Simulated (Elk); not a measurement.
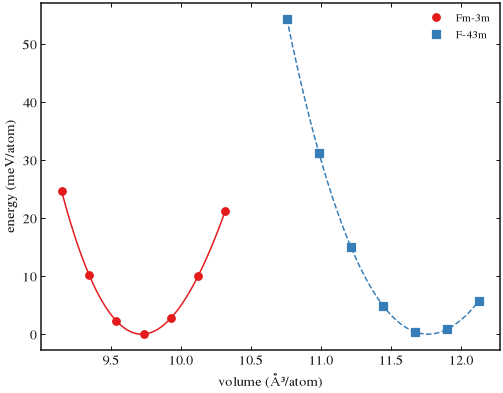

The figure shows the energy against volume, with one curve for each structure, for GaN. Each energy curve has its own zero, so the curves don't rank the structures.

Calculation (Elk 11.2.3 (patched build)): all-electron LAPW DFT, no spin polarisation; energies at scaled volumes of the given cell, shape and fractions fixed, counted from the fit's minimum, third-order Birch-Murnaghan fit. Level: PBE.

- occupations: Fermi–Dirac
- smearing width: 0.05 eV
- potentials: APW+lo converged

Settings that differ: Fm-3m: k mesh 11×11×11; F-43m: k mesh 10×10×10.

Give the values behind the plot as a table.

Fm-3m:
```tsv
volume (Å³/atom)	energy (meV/atom)
9.15	24.60
9.35	10.27
9.54	2.30
9.73	0.01
9.93	2.77
10.12	10.04
10.32	21.31
```

F-43m:
```tsv
volume (Å³/atom)	energy (meV/atom)
10.76	54.40
10.99	31.28
11.21	15.02
11.44	4.93
11.67	0.39
11.90	0.84
12.13	5.80
```

Cost: of two timed runs behind this (PBE single point; inputs of 2 atoms), the shorter took 9.8 min of wall time and the longer 18 min, on 2 to 4 threads of Arm Neoverse N1 or Arm Neoverse V2. Launch command of the longer: `OMP_NUM_THREADS=4 elk`. The hosts were shared with other jobs, which can slow a run.
